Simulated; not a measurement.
Scan of the smearing width.
- system: CaSi2 (R-3m, 6 atoms in the cell)
- method: DFT PBEsol, scalar-relativistic, plane waves, PAW; cutoff 420 eV, 6×6×6 k-mesh, Gaussian smearing
ΔE is the free energy less its value at the smallest setting, 0.01 eV.
Dashed lines or grey bands mark the tolerance: 0.1 GPa and 0.005 eV/Å.
Values: 0.4 eV, 0.2 eV, 0.1 eV, 0.05 eV and 0.01 eV.

Question: How do the results converge (to 1 meV/atom, 0.1 GPa and 0.005 eV/Å)?

Answer: The free energy is within 1 meV/atom of the smallest setting's value from 0.1 eV down. It is off by −7.7 meV/atom at 0.4 eV and −1.9 meV/atom at 0.2 eV. The pressure is within 0.1 GPa of the smallest setting's value at every setting shown, 0.4 eV included. The largest deviation is 0.06 GPa. The largest force is within 0.005 eV/Å of the smallest setting's value from 0.1 eV down. The agreement at 0.4 eV is by chance. It is 0.040 eV/Å at 0.4 eV, 0.035 eV/Å at 0.2 eV and 0.041 eV/Å at 0.01 eV. The free energy falls with the width because it holds the −TS term of the fractional occupations.

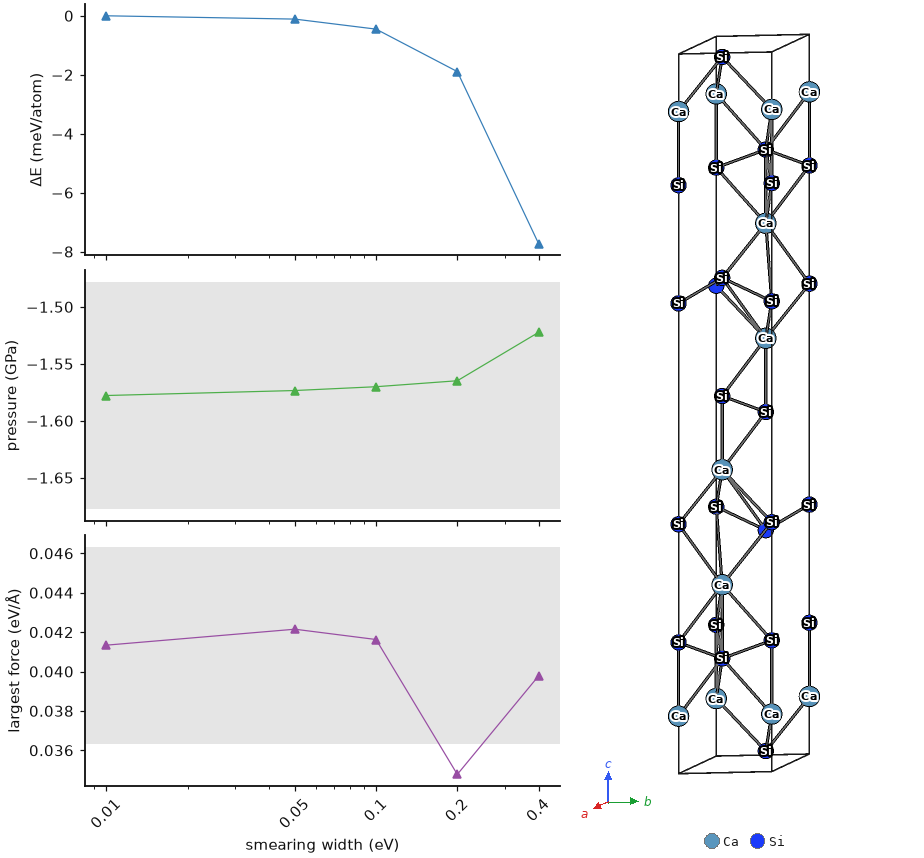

Beside the plot: the structure in its conventional cell.

Run times: 5 timed runs behind this (PBEsol single point; inputs of 6 atoms) took 6.3 to 9.8 s of wall time each (median 7.2 s), on one thread (processor not recorded). The program was a development build.
